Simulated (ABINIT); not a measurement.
**HfN: geometry relaxation (part 2 of 2)**

HfN (2 atoms in the cell); Kohn-Sham DFT of a periodic cell, PBE, JTH PAW PBE v2.0, no spin polarisation (ABINIT 10.8.3); cutoff 707.5 eV, 10×10×10 k-mesh, fermi-dirac of 0.05 eV. The structure derives from an entry of the Crystallography Open Database.

Geometry of the input (Å; fractional positions):
```
0.0000  2.2560  2.2560
2.2560  0.0000  2.2560
2.2560  2.2560  0.0000
Hf 0.0000  0.0000  0.0000
N  0.5000  0.5000  0.5000
```

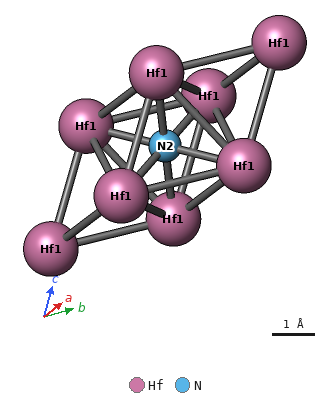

Figure 1. The geometry at step 2 of the log (ball-and-stick view of the cell of the calculation, seen at an oblique angle; atoms are numbered from 1 in the order of the input).

The program's output, continued
```
--- !ResultsGS
iteration_state: {dtset: 1, itime: 2, icycle: 1, }
comment   : Summary of ground state results
lattice_vectors:
- [  0.0000000,   4.1545087,   4.1545087, ]
- [  4.1545087,   0.0000000,   4.1545087, ]
- [  4.1545087,   4.1545087,   0.0000000, ]
lattice_lengths: [   5.87536,    5.87536,    5.87536, ]
lattice_angles: [ 60.000,  60.000,  60.000, ] # degrees, (23, 13, 12)
lattice_volume:   1.4341316E+02
convergence: {deltae:  1.046E-11, res2:  8.984E-10, residm:  6.034E-06, diffor: null, }
etotal    :  -6.01844875E+01
entropy   :   0.00000000E+00
fermie    :   1.00413040E-01
cartesian_stress_tensor: # hartree/bohr^3
- [ -1.07174113E-03,   0.00000000E+00,   0.00000000E+00, ]
- [  0.00000000E+00,  -1.07174113E-03,   0.00000000E+00, ]
- [  0.00000000E+00,   0.00000000E+00,  -1.07174113E-03, ]
pressure_GPa:   3.1532E+01
xred      :
- [  0.0000E+00,   0.0000E+00,   0.0000E+00, Hf]
- [  5.0000E-01,   5.0000E-01,   5.0000E-01,  N]
cartesian_forces: # hartree/bohr
- [ -0.00000000E+00,  -0.00000000E+00,  -0.00000000E+00, ]
- [ -0.00000000E+00,  -0.00000000E+00,  -0.00000000E+00, ]
force_length_stats: {min:   0.00000000E+00, max:   0.00000000E+00, mean:   0.00000000E+00, }
...

 Integrated electronic density in atomic spheres:
 ------------------------------------------------
 Atom  Sphere_radius  Integrated_density
    1        2.41119          9.84610328
    2        1.20497          2.58233277

---OUTPUT-----------------------------------------------------------------------

 Cartesian coordinates (xcart) [bohr]
  0.00000000000000E+00  0.00000000000000E+00  0.00000000000000E+00
  4.15450865927950E+00  4.15450865927950E+00  4.15450865927950E+00
 Reduced coordinates (xred)
  0.00000000000000E+00  0.00000000000000E+00  0.00000000000000E+00
  5.00000000000000E-01  5.00000000000000E-01  5.00000000000000E-01
 Cartesian forces (fcart) [Ha/bohr]; max,rms= 0.00000E+00 0.00000E+00 (free atoms)
 -0.00000000000000E+00 -0.00000000000000E+00 -0.00000000000000E+00
 -0.00000000000000E+00 -0.00000000000000E+00 -0.00000000000000E+00
 Gradient of E wrt nuclear positions in reduced coordinates (gred)
  0.00000000000000E+00  0.00000000000000E+00  0.00000000000000E+00
  0.00000000000000E+00  0.00000000000000E+00  0.00000000000000E+00
 Scale of Primitive Cell (acell) [bohr]
  5.87536249094953E+00  5.87536249094953E+00  5.87536249094953E+00
 Real space primitive translations (rprimd) [bohr]
  0.00000000000000E+00  4.15450865927950E+00  4.15450865927950E+00
  4.15450865927950E+00  0.00000000000000E+00  4.15450865927950E+00
  4.15450865927950E+00  4.15450865927950E+00  0.00000000000000E+00
 Unitary Cell Volume (ucvol) [Bohr^3]=  1.43413158657363E+02
 Angles (23,13,12)= [degrees]
  6.00000000000000E+01  6.00000000000000E+01  6.00000000000000E+01
 Lengths [Bohr]
  5.87536249094953E+00  5.87536249094953E+00  5.87536249094953E+00
 Stress tensor in cartesian coordinates (strten) [Ha/bohr^3]
 -1.07174112903567E-03  0.00000000000000E+00  0.00000000000000E+00
  0.00000000000000E+00 -1.07174112903566E-03  0.00000000000000E+00
  0.00000000000000E+00  0.00000000000000E+00 -1.07174112903567E-03
 Total energy (etotal) [Ha]= -6.01844875008645E+01

 Difference of energy with previous step (new-old):
           Absolute (Ha)= 6.82557E-03
           Relative     = 1.13404E-04

--- Iteration: ( 3/60) Internal Cycle: (1/1)
--------------------------------------------------------------------------------

---SELF-CONSISTENT-FIELD CONVERGENCE--------------------------------------------

--- !BeginCycle
iteration_state: {dtset: 1, itime: 3, icycle: 1, }
solver: {iscf: 17, nstep: 100, nline: 4, wfoptalg: 10, }
tolerances: {tolvrs: 1.00E-09, }
...

     iter   Etot(hartree)      deltaE(h)  residm     nres2
 ETOT  1  -60.185115191312    -6.019E+01 8.937E-05 4.033E-02
 ETOT  2  -60.185123921576    -8.730E-06 4.178E-05 7.531E-03
 ETOT  3  -60.185118699228     5.222E-06 1.667E-04 1.780E-03
 ETOT  4  -60.185117723774     9.755E-07 1.255E-05 4.651E-05
 ETOT  5  -60.185117781503    -5.773E-08 7.789E-07 5.695E-06
 ETOT  6  -60.185117788146    -6.643E-09 3.693E-06 2.893E-07
 ETOT  7  -60.185117788171    -2.498E-11 6.433E-07 4.985E-08
 ETOT  8  -60.185117788167     3.830E-12 3.213E-06 4.679E-09
 ETOT  9  -60.185117788164     3.062E-12 5.456E-07 3.556E-10

 At SCF step    9       nres2   =  3.56E-10 < tolvrs=  1.00E-09 =>converged.

 Cartesian components of stress tensor (hartree/bohr^3)
  sigma(1 1)= -1.01548360E-03  sigma(3 2)=  0.00000000E+00
  sigma(2 2)= -1.01548360E-03  sigma(3 1)=  0.00000000E+00
  sigma(3 3)= -1.01548360E-03  sigma(2 1)=  0.00000000E+00

--- !ResultsGS
iteration_state: {dtset: 1, itime: 3, icycle: 1, }
comment   : Summary of ground state results
lattice_vectors:
- [  0.0000000,   4.1603402,   4.1603402, ]
- [  4.1603402,   0.0000000,   4.1603402, ]
- [  4.1603402,   4.1603402,   0.0000000, ]
lattice_lengths: [   5.88361,    5.88361,    5.88361, ]
lattice_angles: [ 60.000,  60.000,  60.000, ] # degrees, (23, 13, 12)
lattice_volume:   1.4401792E+02
convergence: {deltae:  3.062E-12, res2:  3.556E-10, residm:  5.456E-07, diffor: null, }
etotal    :  -6.01851178E+01
entropy   :   0.00000000E+00
fermie    :   9.99680388E-02
cartesian_stress_tensor: # hartree/bohr^3
- [ -1.01548360E-03,   0.00000000E+00,   0.00000000E+00, ]
- [  0.00000000E+00,  -1.01548360E-03,   0.00000000E+00, ]
- [  0.00000000E+00,   0.00000000E+00,  -1.01548360E-03, ]
pressure_GPa:   2.9877E+01
xred      :
- [  0.0000E+00,   0.0000E+00,   0.0000E+00, Hf]
- [  5.0000E-01,   5.0000E-01,   5.0000E-01,  N]
cartesian_forces: # hartree/bohr
- [ -0.00000000E+00,  -0.00000000E+00,  -0.00000000E+00, ]
- [ -0.00000000E+00,  -0.00000000E+00,  -0.00000000E+00, ]
force_length_stats: {min:   0.00000000E+00, max:   0.00000000E+00, mean:   0.00000000E+00, }
...

 Integrated electronic density in atomic spheres:
 ------------------------------------------------
 Atom  Sphere_radius  Integrated_density
    1        2.41119          9.83741048
    2        1.20497          2.58680664

---OUTPUT-----------------------------------------------------------------------

 Cartesian coordinates (xcart) [bohr]
  0.00000000000000E+00  0.00000000000000E+00  0.00000000000000E+00
  4.16034018336179E+00  4.16034018336179E+00  4.16034018336179E+00
 Reduced coordinates (xred)
  0.00000000000000E+00  0.00000000000000E+00  0.00000000000000E+00
  5.00000000000000E-01  5.00000000000000E-01  5.00000000000000E-01
 Cartesian forces (fcart) [Ha/bohr]; max,rms= 0.00000E+00 0.00000E+00 (free atoms)
 -0.00000000000000E+00 -0.00000000000000E+00 -0.00000000000000E+00
 -0.00000000000000E+00 -0.00000000000000E+00 -0.00000000000000E+00
 Gradient of E wrt nuclear positions in reduced coordinates (gred)
  0.00000000000000E+00  0.00000000000000E+00  0.00000000000000E+00
  0.00000000000000E+00  0.00000000000000E+00  0.00000000000000E+00
 Scale of Primitive Cell (acell) [bohr]
  5.88360951139601E+00  5.88360951139601E+00  5.88360951139601E+00
 Real space primitive translations (rprimd) [bohr]
  0.00000000000000E+00  4.16034018336179E+00  4.16034018336179E+00
  4.16034018336179E+00  0.00000000000000E+00  4.16034018336179E+00
  4.16034018336179E+00  4.16034018336179E+00  0.00000000000000E+00
 Unitary Cell Volume (ucvol) [Bohr^3]=  1.44017917351682E+02
 Angles (23,13,12)= [degrees]
  6.00000000000000E+01  6.00000000000000E+01  6.00000000000000E+01
 Lengths [Bohr]
  5.88360951139601E+00  5.88360951139601E+00  5.88360951139601E+00
 Stress tensor in cartesian coordinates (strten) [Ha/bohr^3]
 -1.01548360217014E-03  0.00000000000000E+00  0.00000000000000E+00
  0.00000000000000E+00 -1.01548360217013E-03  0.00000000000000E+00
  0.00000000000000E+00  0.00000000000000E+00 -1.01548360217012E-03
 Total energy (etotal) [Ha]= -6.01851177881638E+01

 Difference of energy with previous step (new-old):
           Absolute (Ha)=-6.30287E-04
           Relative     =-1.04725E-05

--- Iteration: ( 4/60) Internal Cycle: (1/1)
--------------------------------------------------------------------------------

---SELF-CONSISTENT-FIELD CONVERGENCE--------------------------------------------

--- !BeginCycle
iteration_state: {dtset: 1, itime: 4, icycle: 1, }
solver: {iscf: 17, nstep: 100, nline: 4, wfoptalg: 10, }
tolerances: {tolvrs: 1.00E-09, }
...

     iter   Etot(hartree)      deltaE(h)  residm     nres2
 ETOT  1  -60.185071641923    -6.019E+01 1.708E-05 2.252E-04
 ETOT  2  -60.185071691288    -4.937E-08 7.604E-07 4.213E-05
 ETOT  3  -60.185071662008     2.928E-08 1.924E-06 9.963E-06
 ETOT  4  -60.185071656540     5.468E-09 1.348E-06 2.601E-07
 ETOT  5  -60.185071656851    -3.107E-10 1.677E-06 3.167E-08
 ETOT  6  -60.185071656889    -3.764E-11 2.733E-06 1.663E-09
 ETOT  7  -60.185071656891    -2.672E-12 2.264E-06 2.777E-10

 At SCF step    7       nres2   =  2.78E-10 < tolvrs=  1.00E-09 =>converged.

 Cartesian components of stress tensor (hartree/bohr^3)
  sigma(1 1)= -1.01967176E-03  sigma(3 2)=  0.00000000E+00
  sigma(2 2)= -1.01967176E-03  sigma(3 1)=  0.00000000E+00
  sigma(3 3)= -1.01967176E-03  sigma(2 1)=  0.00000000E+00

--- !ResultsGS
iteration_state: {dtset: 1, itime: 4, icycle: 1, }
comment   : Summary of ground state results
lattice_vectors:
- [  0.0000000,   4.1599036,   4.1599036, ]
- [  4.1599036,   0.0000000,   4.1599036, ]
- [  4.1599036,   4.1599036,   0.0000000, ]
lattice_lengths: [   5.88299,    5.88299,    5.88299, ]
lattice_angles: [ 60.000,  60.000,  60.000, ] # degrees, (23, 13, 12)
lattice_volume:   1.4397258E+02
convergence: {deltae: -2.672E-12, res2:  2.777E-10, residm:  2.264E-06, diffor: null, }
etotal    :  -6.01850717E+01
entropy   :   0.00000000E+00
fermie    :   1.00001357E-01
cartesian_stress_tensor: # hartree/bohr^3
- [ -1.01967176E-03,   0.00000000E+00,   0.00000000E+00, ]
- [  0.00000000E+00,  -1.01967176E-03,   0.00000000E+00, ]
- [  0.00000000E+00,   0.00000000E+00,  -1.01967176E-03, ]
pressure_GPa:   3.0000E+01
xred      :
- [  0.0000E+00,   0.0000E+00,   0.0000E+00, Hf]
- [  5.0000E-01,   5.0000E-01,   5.0000E-01,  N]
cartesian_forces: # hartree/bohr
- [ -0.00000000E+00,  -0.00000000E+00,  -0.00000000E+00, ]
- [ -0.00000000E+00,  -0.00000000E+00,  -0.00000000E+00, ]
force_length_stats: {min:   0.00000000E+00, max:   0.00000000E+00, mean:   0.00000000E+00, }
...

 Integrated electronic density in atomic spheres:
 ------------------------------------------------
 Atom  Sphere_radius  Integrated_density
    1        2.41119          9.83727750
    2        1.20497          2.58647200

---OUTPUT-----------------------------------------------------------------------

 Cartesian coordinates (xcart) [bohr]
  0.00000000000000E+00  0.00000000000000E+00  0.00000000000000E+00
  4.15990360163086E+00  4.15990360163086E+00  4.15990360163086E+00
 Reduced coordinates (xred)
  0.00000000000000E+00  0.00000000000000E+00  0.00000000000000E+00
  5.00000000000000E-01  5.00000000000000E-01  5.00000000000000E-01
 Cartesian forces (fcart) [Ha/bohr]; max,rms= 0.00000E+00 0.00000E+00 (free atoms)
 -0.00000000000000E+00 -0.00000000000000E+00 -0.00000000000000E+00
 -0.00000000000000E+00 -0.00000000000000E+00 -0.00000000000000E+00
 Gradient of E wrt nuclear positions in reduced coordinates (gred)
  0.00000000000000E+00  0.00000000000000E+00  0.00000000000000E+00
  0.00000000000000E+00  0.00000000000000E+00  0.00000000000000E+00
 Scale of Primitive Cell (acell) [bohr]
  5.88299209159104E+00  5.88299209159104E+00  5.88299209159105E+00
 Real space primitive translations (rprimd) [bohr]
  0.00000000000000E+00  4.15990360163086E+00  4.15990360163086E+00
  4.15990360163086E+00  0.00000000000000E+00  4.15990360163086E+00
  4.15990360163086E+00  4.15990360163086E+00  0.00000000000000E+00
 Unitary Cell Volume (ucvol) [Bohr^3]=  1.43972582842240E+02
 Angles (23,13,12)= [degrees]
  6.00000000000000E+01  6.00000000000000E+01  6.00000000000000E+01
 Lengths [Bohr]
  5.88299209159104E+00  5.88299209159104E+00  5.88299209159105E+00
 Stress tensor in cartesian coordinates (strten) [Ha/bohr^3]
 -1.01967175670502E-03  0.00000000000000E+00  0.00000000000000E+00
  0.00000000000000E+00 -1.01967175670496E-03  0.00000000000000E+00
  0.00000000000000E+00  0.00000000000000E+00 -1.01967175670496E-03
 Total energy (etotal) [Ha]= -6.01850716568914E+01

 Difference of energy with previous step (new-old):
           Absolute (Ha)= 4.61313E-05
           Relative     = 7.66490E-07

 At Broyd/MD step   4, gradients are converged :
  max grad (force/stress) = 7.2433E-07 < tolmxf= 5.0000E-05 ha/bohr (free atoms)

================================================================================

 ----iterations are completed or convergence reached----

 Mean square residual over all n,k,spin=   56.929E-10; max=  22.637E-07
 reduced coordinates (array xred) for    2 atoms
       0.000000000000      0.000000000000      0.000000000000
       0.500000000000      0.500000000000      0.500000000000
 rms dE/dt=  0.0000E+00; max dE/dt=  0.0000E+00; dE/dt below (all hartree)
    1       0.000000000000      0.000000000000      0.000000000000
    2       0.000000000000      0.000000000000      0.000000000000

 cartesian coordinates (angstrom) at end:
    1      0.00000000000000     0.00000000000000     0.00000000000000
    2      2.20132618404296     2.20132618404296     2.20132618404296

 cartesian forces (hartree/bohr) at end:
    1     -0.00000000000000    -0.00000000000000    -0.00000000000000
    2     -0.00000000000000    -0.00000000000000    -0.00000000000000
 frms,max,avg= 0.0000000E+00 0.0000000E+00   0.000E+00  0.000E+00  0.000E+00 h/b

 cartesian forces (eV/Angstrom) at end:
    1     -0.00000000000000    -0.00000000000000    -0.00000000000000
    2     -0.00000000000000    -0.00000000000000    -0.00000000000000
 frms,max,avg= 0.0000000E+00 0.0000000E+00   0.000E+00  0.000E+00  0.000E+00 e/A
 length scales=  5.882992091591  5.882992091591  5.882992091591 bohr
              =  3.113145344681  3.113145344681  3.113145344681 angstroms
 Fermi (or HOMO) energy (eV) =   2.72118   Average Vxc (eV)= -13.28200
 Eigenvalues (   eV  ) for nkpt=  47  k points:
 kpt#   1, nband= 13, wtk=  0.00100, kpt=  0.0000  0.0000  0.0000 (reduced coord)
 -59.78714  -28.14278  -28.14278  -28.14278  -15.28621   -0.44205   -0.44205   -0.44205
   2.28190    2.28190    2.28190    4.84320    4.84320
 prteigrs : prtvol=0 or 1, do not print more k-points.

--- !EnergyTerms
iteration_state     : {dtset: 1, itime: 4, icycle: 1, }
comment             : Components of total free energy in Hartree
kinetic             :  1.15874557700220E+01
hartree             :  5.67552976545057E+00
xc                  : -1.18803959287846E+01
Ewald energy        : -5.44249172235559E+01
psp_core            :  1.13262781375934E+01
local_psp           : -3.57742309063839E+00
PAW spherical_terms : -1.88913758621217E+01
internal            : -6.01848484320346E+01
'-kT*entropy'       : -2.25361769542533E-04
total_energy        : -6.01850737938041E+01
total_energy_eV     : -1.63771928924607E+03
...

--- !EnergyTermsDC
iteration_state     : {dtset: 1, itime: 4, icycle: 1, }
comment             : '"Double-counting" decomposition of free energy'
band_energy         : -1.23743132839325E+01
Ewald energy        : -5.44249172235559E+01
psp_core            :  1.13262781375934E+01
xc_dc               : -1.02451192934559E+01
PAW spherical_terms :  5.53322536822900E+00
internal            : -6.01848462951219E+01
'-kT*entropy'       : -2.25361769542533E-04
total_energy_dc     : -6.01850716568914E+01
total_energy_dc_eV  : -1.63771923109772E+03
...

--- !EnergyTermsWithPAWCore
iteration_state     : {dtset: 1, itime: 4, icycle: 1, }
comment             : 'Components of total free energy, including PAW core contributions'
Total energy        : -1.51333667596095E+04
Total energy DC     : -1.51333667574726E+04
Total energy (eV)   : -4.11799888097825E+05
Total energy DC (eV): -4.11799888039677E+05
...

 Cartesian components of stress tensor (hartree/bohr^3)
  sigma(1 1)= -1.01967176E-03  sigma(3 2)=  0.00000000E+00
  sigma(2 2)= -1.01967176E-03  sigma(3 1)=  0.00000000E+00
  sigma(3 3)= -1.01967176E-03  sigma(2 1)=  0.00000000E+00

-Cartesian components of stress tensor (GPa)         [Pressure=  3.0000E+01 GPa]
- sigma(1 1)= -2.99997788E+01  sigma(3 2)=  0.00000000E+00
- sigma(2 2)= -2.99997788E+01  sigma(3 1)=  0.00000000E+00
- sigma(3 3)= -2.99997788E+01  sigma(2 1)=  0.00000000E+00

== END DATASET(S) ==============================================================
================================================================================

 -outvars: echo values of variables after computation  --------
            acell      5.8829920916E+00  5.8829920916E+00  5.8829920916E+00 Bohr
           etotal     -6.0185071657E+01
            fcart     -0.0000000000E+00 -0.0000000000E+00 -0.0000000000E+00
                      -0.0000000000E+00 -0.0000000000E+00 -0.0000000000E+00
            rprim      0.0000000000E+00  7.0710678119E-01  7.0710678119E-01
                       7.0710678119E-01  0.0000000000E+00  7.0710678119E-01
                       7.0710678119E-01  7.0710678119E-01  0.0000000000E+00
           strten     -1.0196717567E-03 -1.0196717567E-03 -1.0196717567E-03
                       0.0000000000E+00  0.0000000000E+00  0.0000000000E+00
           xangst      0.0000000000E+00  0.0000000000E+00  0.0000000000E+00
                       2.2013261840E+00  2.2013261840E+00  2.2013261840E+00
             xred      0.0000000000E+00  0.0000000000E+00  0.0000000000E+00
                       5.0000000000E-01  5.0000000000E-01  5.0000000000E-01
 Calculation completed.
```

Trajectory as extended XYZ (Å, eV, eV/Å), 4 frames, from step=0 to step=3
```
2
Lattice="0.0000 2.2560 2.2560 2.2560 0.0000 2.2560 2.2560 2.2560 0.0000" Properties=species:S:1:pos:R:3:forces:R:3 step=0 energy=-1637.88907
Hf    0.0000    0.0000    0.0000    0.0000   0.0000   0.0000
N     2.2560    2.2560    2.2560    0.0000   0.0000   0.0000
2
Lattice="0.0000 2.1985 2.1985 2.1985 0.0000 2.1985 2.1985 2.1985 0.0000" Properties=species:S:1:pos:R:3:forces:R:3 step=1 energy=-1637.70333
Hf    0.0000    0.0000    0.0000    0.0000   0.0000   0.0000
N     2.1985    2.1985    2.1985    0.0000   0.0000   0.0000
2
Lattice="0.0000 2.2016 2.2016 2.2016 0.0000 2.2016 2.2016 2.2016 0.0000" Properties=species:S:1:pos:R:3:forces:R:3 step=2 energy=-1637.72049
Hf    0.0000    0.0000    0.0000    0.0000   0.0000   0.0000
N     2.2016    2.2016    2.2016    0.0000   0.0000   0.0000
2
Lattice="0.0000 2.2013 2.2013 2.2013 0.0000 2.2013 2.2013 2.2013 0.0000" Properties=species:S:1:pos:R:3:forces:R:3 step=3 energy=-1637.71923
Hf    0.0000    0.0000    0.0000    0.0000   0.0000   0.0000
N     2.2013    2.2013    2.2013    0.0000   0.0000   0.0000
```

Results in brief

```json
{"quantity": "outcome", "value": "converged"}
{"quantity": "space group (tolerance 0.01 Å)", "value": "Fm-3m (225)"}
{"quantity": "electrons treated", "value": "17"}
{"quantity": "free energy", "value": "−1637.7192 eV"}
{"quantity": "Fermi energy", "value": "2.721 eV"}
{"quantity": "gap on the k-point mesh", "value": "none (metallic)"}
{"quantity": "pressure", "value": "30.00 GPa"}
{"quantity": "final volume", "value": "21.33 Å³"}
{"quantity": "largest force (length of the vector) at the end", "value": "under 0.001 eV/Å"}
{"quantity": "final cell", "value": "a = 3.113 Å, b = 3.113 Å, c = 3.113 Å, α = 60.00°, β = 60.00°, γ = 60.00°"}
{"quantity": "hardware", "value": "1 thread of Intel Xeon (Granite Rapids), 128 GiB of memory available, shared host"}
```

Remarks

Spin–orbit coupling is left out, which matters for Hf. The cell holds an odd number of electrons but the run has no spin polarisation. The cell is under a pressure of 30 GPa at this level, so it is not at its volume of zero pressure.
